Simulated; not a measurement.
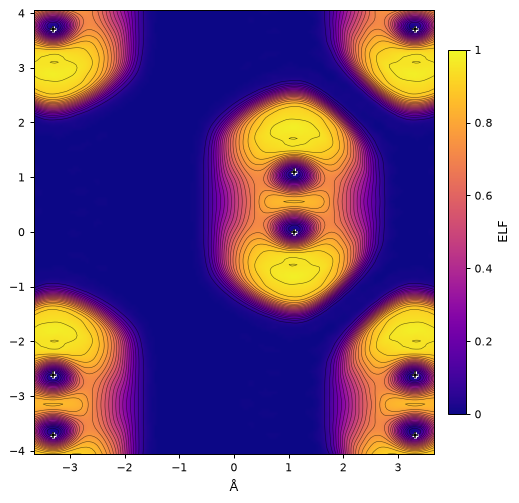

The ELF on a plane through atoms (crosses mark nuclei in the plane).

The calculation used DFT PBE+D3(BJ), scalar-relativistic, plane waves, PAW.

Candidates:
A. Cl, a = 6.60 Å, b = 4.05 Å, c = 8.13 Å, α = 90.00°, β = 90.00°, γ = 90.00°. Space group Cmce.
B. N, a = 3.82 Å, b = 6.62 Å, c = 7.42 Å, α = 90.00°, β = 90.00°, γ = 90.00°. Space group P6₃/mmc; a cell that goes back to a database of computed crystals (as listed there, or changed since), not necessarily the ambient phase.

Which candidate gave the map?

Answer. Candidate B: N on the (100) plane of the calculation cell, which holds N. N–N (1.10 Å): the ELF peaks at about 0.85 between the atoms (inside overlapping PAW spheres, so only a guide); a short, multiple covalent bond.

Of two timed runs behind this (PBE+D3(BJ) cell relaxation; inputs of 4 to 8 atoms), the shorter took 31 s of wall time and the longer 32 s, on one thread of Intel Xeon Platinum 8488C (Sapphire Rapids). The hosts were shared with other jobs. The program was a development build.
